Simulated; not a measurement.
```
Se Mn
1.0
     5.78094    0.00000    0.00000
     0.00000    0.00000   -5.78094
     0.00000    5.78094    0.00000
Se Mn
4 4
Direct
  0.75000 0.75000 0.25000
  0.25000 0.75000 0.75000
  0.25000 0.25000 0.25000
  0.75000 0.25000 0.75000
  0.50000 0.50000 0.00000
  0.00000 0.50000 0.50000
  0.00000 0.00000 0.00000
  0.50000 0.00000 0.50000
```

Space group F-43m; spin-polarised.

The calculation used Kohn-Sham DFT of a periodic cell, PBEsol, built-in PAW.

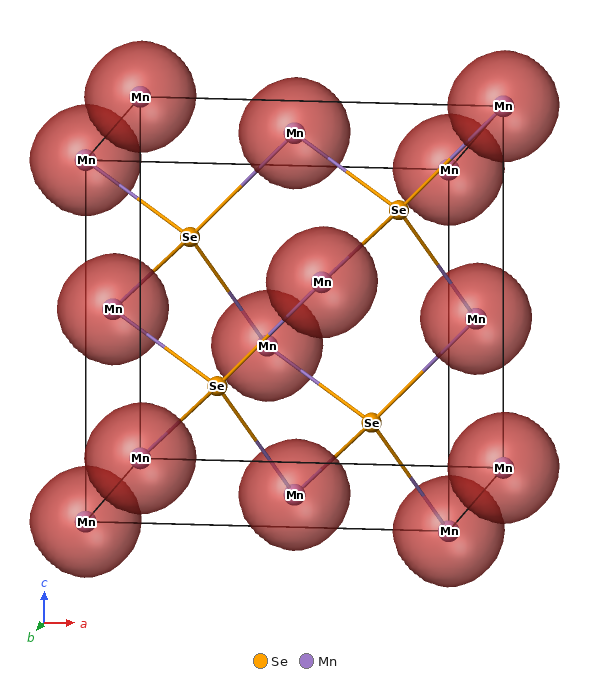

MnSe. Isosurface of the spin density at +0.3 e/Å³ (red), seen at an oblique angle. Sticks mark near contacts.

Core electrons are frozen (PAW), and the valence fields are smoothed inside the atomic spheres.

Describe the spin distribution.

Answer. The largest spin moments sit on Mn: +4.1 μB (×4) in one cell of 8 atoms, with smaller moments on other sites: Se (up to +0.08 μB): parallel main moments, as the calculation's own cell holds one site of this kind. The cell of the calculation (2 atoms) carries 4.8 μB of net spin moment.

A run of the PBEsol single point behind this (2 atoms in its input) took 6.3 s (wall time) on one thread of Intel Xeon at 2.3 GHz, with a peak memory of 0.38 GiB. The host was shared, and the program was a development build.
